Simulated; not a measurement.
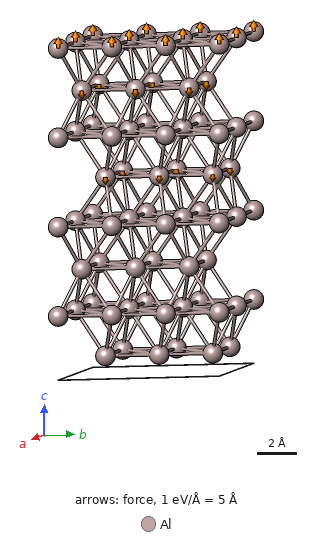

Starting geometry of a slab of composition Al (cut from the P6_3/mmc phase) with the computed forces as orange arrows. Style: ball-and-stick. Shown: the 2 × 3 repeat of the cell, outlined in the plane, without the vacuum, slightly off an axis.

Case: clean slab, lower half held. The slab is the (0 0 1) face of Al. 4 atoms are held fixed.

All numbers below come from DFT PBEsol, scalar-relativistic, plane waves, PAW. Settings: plane-wave cutoff 420 eV; k-point mesh 12 × 12 × 1; occupations gaussian; smearing width 0.1 eV; no spin polarisation; dipole correction; atoms relaxed in a fixed cell; force threshold 0.03 eV/Å; at most 70 steps.

> What follows when this structure is relaxed?

It isn't relaxed: the largest force vector, on an Al atom, is 0.12 eV/Å. The final displacements follow the starting forces only in part (cosine between the two patterns 0.76). An Al atom moves most: 0.052 Å along the normal (+c). The cell doesn't change. Some distances before and after: Al–Al 2.848 → 2.887 Å, Al–Al 2.848 → 2.833 Å, Al–Al 2.848 → 2.859 Å. The energy falls by 3.7 meV per cell of the calculation in 2 geometry steps. Largest force component left free by the constraints: 0.12 eV/Å at the start, 0.0025 eV/Å at the end.

Timing: a run of the PBEsol relaxation behind this (8 atoms in its input) took 68 s (wall time) on one thread of Arm Neoverse N1, with a peak memory of 0.41 GiB. The command was `dft run input.yaml --threads 1 --pin off --max-ram 2560MiB --backend cpu --events-out ev --progress --plain --runs-dir out`. The host was shared, so the time is rough. The program was a development build.
